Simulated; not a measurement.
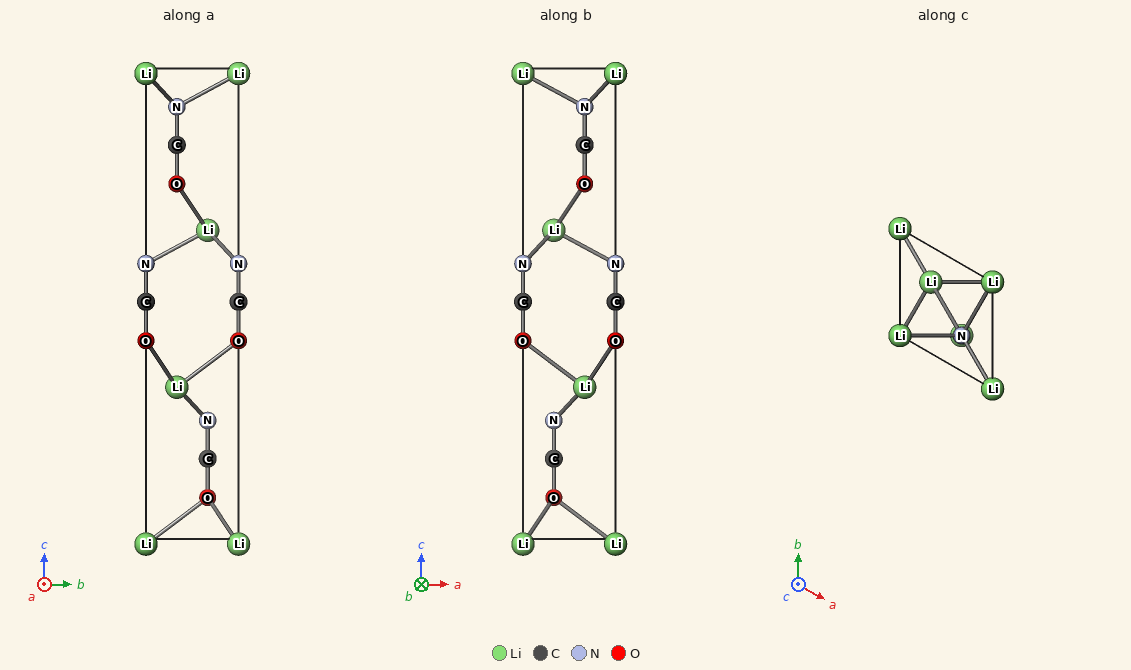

The image is a ball-and-stick drawing of a crystal, viewed along the a axis, along the b axis and along the c axis. The frame is the conventional unit cell; atoms at its boundary are shown with their periodic copies.

The composition is LiCNO.

> What is C bonded to?

One N and one O in a linear arrangement.

> What lies around N?

Three Li and one C in a distorted tetrahedral arrangement.

> What extended units do the bonds make?

With all bonds counted the structure is a three-dimensional framework. Leaving out the bonds to Li, what remains is separate CNO groups.

Provenance: a structure listed in the Materials Project. The cell was then strained or its atoms displaced on purpose. The program was used for an electronic-structure calculation on it.

At this level of theory the cell isn't at rest (force components up to 0.8 eV/Å), so its distances can differ from those at equilibrium, the more so the softer the solid.

Timing: the PBE single point behind this (4 atoms in its input) took 4.9 s of wall time on 4 threads of Arm Neoverse N1, with a peak memory of 0.41 GiB. The host was shared, so the time is rough. The program was a development build.
